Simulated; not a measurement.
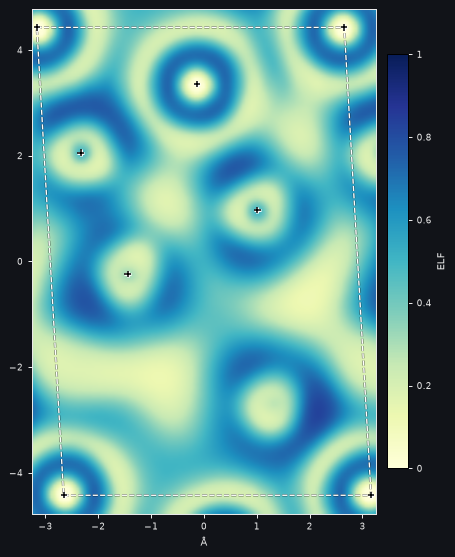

The ELF on a plane through atoms (crosses mark nuclei in the plane).

All numbers below come from DFT PBEsol, scalar-relativistic, plane waves, PAW.

Candidates:
A. Si11W8, a = 5.82 Å, b = 5.85 Å, c = 8.74 Å, α = 71.76°, β = 80.94°, γ = 81.46°. Space group P1; a generated structure, not necessarily the stable one.
B. Ge, a = 9.85 Å, b = 9.85 Å, c = 5.86 Å, α = 90.00°, β = 90.00°, γ = 120.00°. Space group R-3; a cell that goes back to a database of computed crystals (as listed there, or changed since), not necessarily the ambient phase.

Q: Which candidate gave the map?

A: Candidate A: Si11W8 on the (011) plane of the conventional cell, which holds Si and W.

Timing: of two timed runs behind this, the shorter needed 57 s of wall time and the longer 88 s, on 2 to 4 threads of Arm Neoverse V2 or Intel Xeon Platinum 8488C (Sapphire Rapids). Shared hosts; development build.
